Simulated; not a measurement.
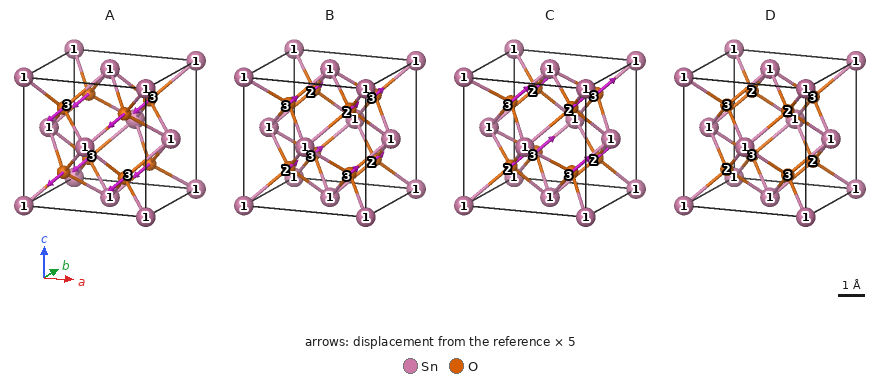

A scan of crystalline SnO2 (Fm-3m): the whole O sublattice is shifted rigidly, towards the nearest copy of atom 1 (Sn) at 2.227 Å, all else fixed. The picture is a ball-and-stick view of the conventional cell (4 times the calculation's cell), seen slightly off an axis. Purple arrows: displacements from the reference. Lengths and directions refer to the drawn axes.

These are results of DFT PBE, scalar-relativistic, plane waves, PAW, not measurements. Set-up: plane-wave cutoff 420 eV; k-point mesh 16 × 16 × 16; occupations gaussian; smearing width 0.15 eV; no spin polarisation. Energies (free energies at the smearing named) are counted from the relaxed crystal.

> Order these geometries by energy, lowest first.

Lowest first: D (the displacement 0.00 Å, 0.0 meV/cell), B (the displacement −0.10 Å, 39.4 meV/cell), A (the displacement 0.175 Å, 127.2 meV/cell), C (the displacement −0.20 Å, 170.1 meV/cell). Over the whole scan: the lowest computed point lies at the displacement 0.00 Å (0.0 meV/cell). The end points stand at 170.1 meV/cell (−0.20 Å) and 170.1 meV/cell (0.20 Å). A fit over the points gives a curvature at zero of about 7.7 eV/Å² per cell. The well is symmetric. At the highest point the shortest interatomic distance is 2.03 Å, against 2.23 Å in the reference. The distortion takes the space group from Fm-3m to R3m.

Cost: 9 of the runs behind this (PBE single point; inputs of 3 atoms) needed 5.2 to 25 s of wall time each (median 19 s), on one thread of Intel Xeon Platinum 8259CL (Skylake/Cascade Lake). Launch command: `dft run input.yaml --threads 1 --pin off --max-ram 2560MiB --backend cpu --events-out ev --progress --plain --runs-dir out`. The hosts were shared, and the program was a development build.
